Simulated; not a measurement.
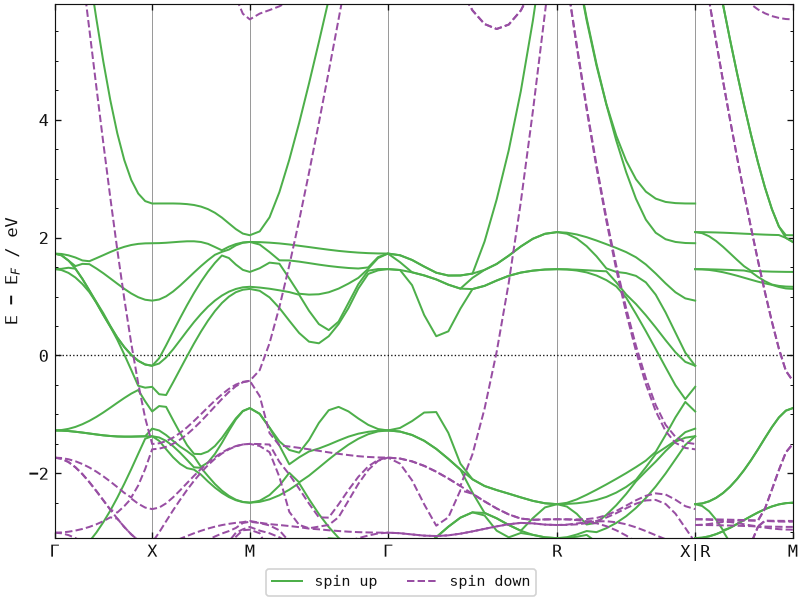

Band structure. Energies are counted from the Fermi level.

**Which Bravais lattice do the labels of the path belong to?**

A simple cubic lattice: the path Γ–X–M–Γ–R–X|R–M runs through the special points of its Brillouin zone.

The material is FeCo, space group Pm-3m, 2 atoms in the cell; a = 2.84 Å, b = 2.84 Å, c = 2.84 Å, α = 90.00°, β = 90.00°, γ = 90.00°.

Computed with an electronic-structure code: DFT r2SCAN, scalar-relativistic, plane waves, PAW, spin-polarised, 20×20×20 k mesh, 500 eV cutoff.

**Does this material conduct, going by its bands?**

A metal: 3 spin-up and 2 spin-down bands cross the Fermi level along this path.

**Which levels at Γ lie nearest to the Fermi level?**

At Γ the nearest levels lie 1.27 eV below and 1.47 eV above the Fermi level.

**On which lines of the path do bands cross the Fermi level?**

Bands cross the Fermi level on every line of the path.

The run may have settled in a state above the lowest, so this need not be the ground state.

The r2SCAN single point behind this (2 atoms in its input) took 4.6 min of wall time on one thread of Intel Xeon at 2.5 GHz (Skylake/Cascade Lake), with a peak memory of 0.66 GiB. The host was shared with other jobs. The program was a development build.
